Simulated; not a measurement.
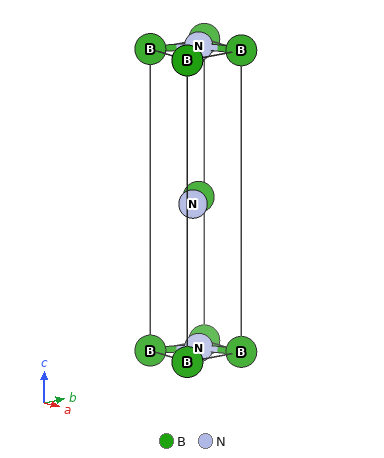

The image is a ball-and-stick drawing of a crystal, viewed slightly off an axis. The edges of the conventional unit cell are marked.

> Which compound is drawn?

BN. The cell holds 2 B, 2 N, counting shared atoms by their share.

> Give the space group.

P-6m2 (No. 187), with B on 1a, B on 1d, N on 1c and N on 1f.

> Is the bonded network molecular, chain-like, layered or three-dimensional?

The contacts within bonding distance build BN layers parallel to (001).

The structure was taken from a structure listed in the Materials Project. It was relaxed with the program, DFT PBE, scalar-relativistic, plane waves, PAW.

Cost: a run of the PBE cell relaxation behind this (4 atoms in its input) took 85 s (wall time) on one thread of Arm Neoverse V1, with a peak memory of 0.32 GiB. The host was shared, and the program was a development build.
